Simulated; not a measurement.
**A point defect in Ga2O3: densities and their changes**

Supercell: a = 6.07 Å, b = 7.50 Å, c = 9.49 Å, α = 91.10°, β = 99.20°, γ = 101.68°.

Level of theory: DFT PBE, scalar-relativistic, plane waves, PAW.

Core electrons are frozen (PAW), so the maps are meaningful between the atoms, not at the nuclei.

## 1. The defect

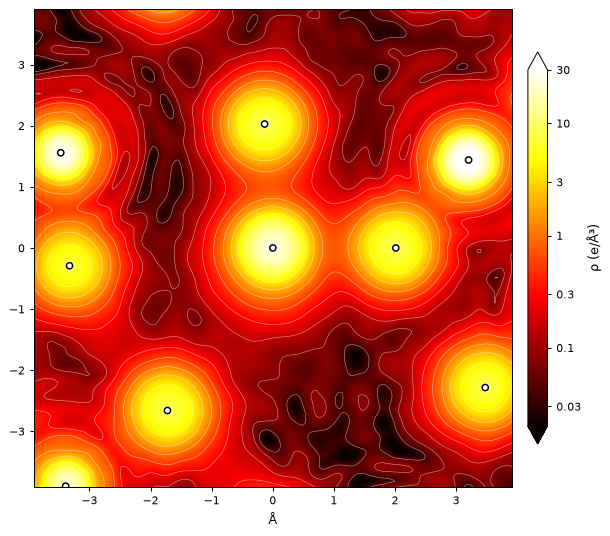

A point defect in Ga2O3, in a 40-site supercell (relaxed): valence pseudo-density, on a plane through the defect site (centre) and two of its neighbours; periodic copies of the defect may show near the edges. Circles mark nuclei.

Host space group C2/m; k mesh 2×2×1, Gaussian smearing of 0.05 eV; spin-polarised. Periodic copies of the defect are only 6.1 Å apart, so its states may overlap. The defect started at one place with small seeded moments; other sites and spin states weren't tried.

Q: Which defect is it: interstitial H, interstitial Li or Sb on a gallium site?

A: Sb on a gallium site: the site holds an atom whose density differs from that of its host twins. Counted by group (filled d shells left out), the cell holds 2 valence electrons more than the perfect one, and no moment.

## 2. States near the Fermi level

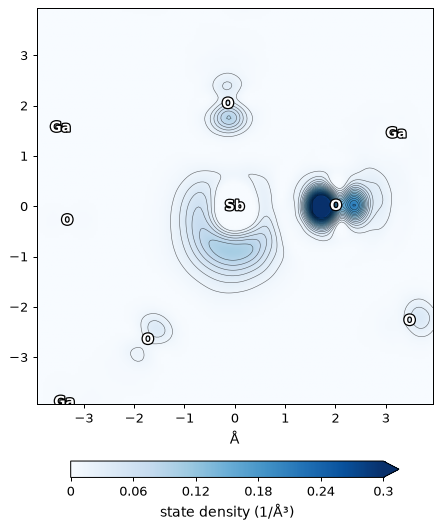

Sb on a gallium site in Ga2O3 (40-site supercell, relaxed). Density of the Kohn–Sham states between −1.41 and −0.61 eV from the Fermi level (set midway between the highest filled and lowest empty level), scaled to one electron: a map on a plane through the defect site (centre) and two of its neighbours; periodic copies of the defect may show near the edges.

Q: Is this a localised defect state, and where does it sit?

A: The summed density of these states is localised: about 75 % of it stands above the even share that like atoms far from the site hold, and about 70 % lies on the five atoms within 2.1 Å of the site, out of 40. The largest shares are on the Sb atom at the site (25 %) and three O atoms 2.1 Å from the site (40 % together).
- Shares are sums over atomic cells sized by the Bader volumes.
- Projected on a minimal set of atomic orbitals, a measure other than the cells, its character is O 2p (50 %) and Sb 5s (25 %).
- The window holds 2 spin-orbitals, filled.
- The perfect supercell's gap on this k mesh is 2.4 eV (semilocal functionals narrow gaps, and a coarse mesh can miss the band edges).

## 3. Changing the charge

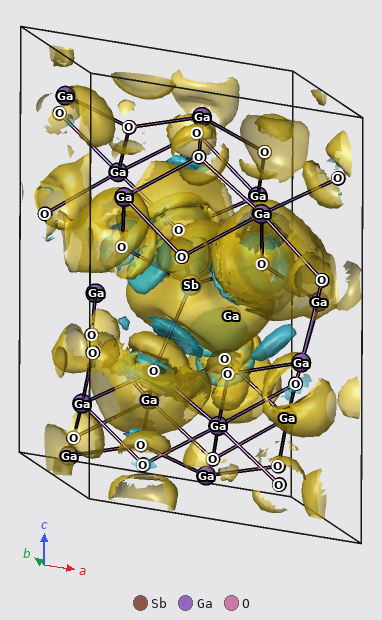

Sb on a gallium site in Ga2O3 (40-site supercell, charge +1 at the neutral defect's positions). Change of density from the neutral defect, for each electron removed, positive where density is lost: yellow surfaces at +0.004 and cyan ones at −0.004 1/Å³, in the supercell (defect at the centre) seen slightly off an axis (the regions close to the nuclei are left out). Cores are masked to 0.9 Å (Sb), 0.8 Å (Ga) and 0.6 Å (O).

Host space group C2/m; k mesh 2×2×1, Gaussian smearing of 0.05 eV; spin-polarised; the charge is compensated by a uniform background, with no correction for the cell's size. The Sb atom has relaxed 0.4 Å away from where it was put; distances are from its end position. Periodic copies of the defect are only 6.1 Å apart, so its states may overlap. The defect started at one place with small seeded moments; other sites and spin states weren't tried.

Q: Does the defect hold the charge?

A: The map is the change of the whole density, so it holds the host's screening as well as the carrier: about 30 % of it stands above the even share that like atoms far from the site hold, and about 40 % lies on the five atoms within 2.1 Å of the site, out of 40. The largest shares are on the Sb atom at the site (15 %) and three O atoms 2.1 Å from the site (20 % together).
- Shares are sums over atomic cells sized by the Bader volumes.
- Neither charge state keeps a moment in this calculation; in the one with an odd electron count both spins share partly filled bands, which isn't shown to be the ground state.
- The charged cell has no gap at its Fermi level and the moment changes by less than the charge: the charge is exchanged largely with partly filled bands or levels, so in this small cell it isn't a clean charge state of the defect, whatever the isolated defect does.

Run times: 3.7 min (neutral defect), 12 s (perfect supercell), 110 s (state densities) and 3.8 min (charged defect), on 4 threads of Arm Neoverse N1 (shared host).
